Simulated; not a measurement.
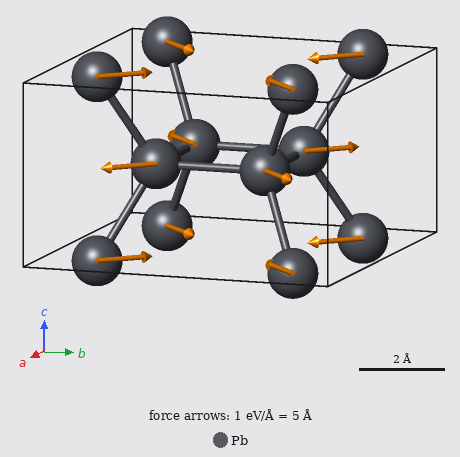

A changed version of a symmetric starting cell of Pb (made from another compound by putting Pb in place of Si), with the computed forces as orange arrows. Besides, all lengths are scaled by −3.6 % (volume −10.4 %). Style: ball-and-stick. Shown: the conventional cell (2 times the calculation's cell), slightly off an axis. Lengths and directions refer to the drawn axes.

Computed with an electronic-structure code, DFT PBE, scalar-relativistic, plane waves, PAW. Settings: plane-wave cutoff 420 eV; k-point mesh 12 × 12 × 12; occupations gaussian; smearing width 0.1 eV; no spin polarisation.

How do the forces relate to the distortion?

The atoms keep their fractional coordinates. No relaxation follows. The starting cell wasn't computed here and needn't be at equilibrium, so the pressure needn't be due to the change alone. The pressure is 21.4 GPa (not all of it need come from the change, since the unchanged cell can be under pressure at this level too). The principal stresses (compression positive) are 22.7 GPa along c and 20.8 GPa across it. The largest forces, 0.29 eV/Å, act on 4 Pb atoms of the calculation's cell. Near-neighbour distances before and after: Pb–Pb 2.828 → 2.727 Å, Pb–Pb 2.786 → 2.686 Å. The space group stays I4/mmm (No. 139).

Cost: the PBE single point behind this (4 atoms in its input) took 20 s of wall time on one thread (processor not recorded). The program was a development build.
